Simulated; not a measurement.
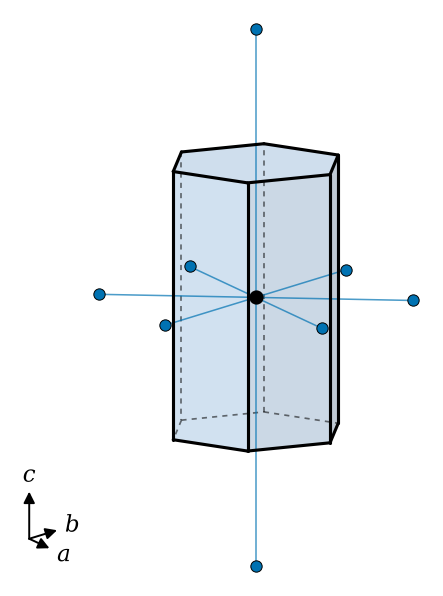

Crystal: CdI2, the end point of a relaxation at fixed volume with DFT r2SCAN, scalar-relativistic, plane waves, PAW. The Wigner–Seitz cell of the crystal's lattice, with lines to the lattice points that define its faces. Geometry calculated from the standardised cell; symmetry tolerance 0.002 Å.

a = 4.314 Å, b = 4.314 Å, c = 7.527 Å, α = 90.00°, β = 90.00°, γ = 120.00°; lattice centring P.

> What is the cell's combinatorial type?

A hexagonal prism: 8 faces (6 with 4 edges, 2 with 6 edges), 18 edges, 12 vertices. Its volume is that of the primitive cell, 121.3 Å³.

> Which lattice vectors do the faces bisect?

```csv
example,length (Å),faces,edges of each,area (Å²)
a + b,4.31,6,4,18.7
c,7.53,2,6,16.1
```

The r2SCAN fixed-volume relaxation behind this (3 atoms in its input) needed 56 s of wall time on one thread of Intel Xeon Platinum 8488C (Sapphire Rapids). The host was shared, and the program was a development build.
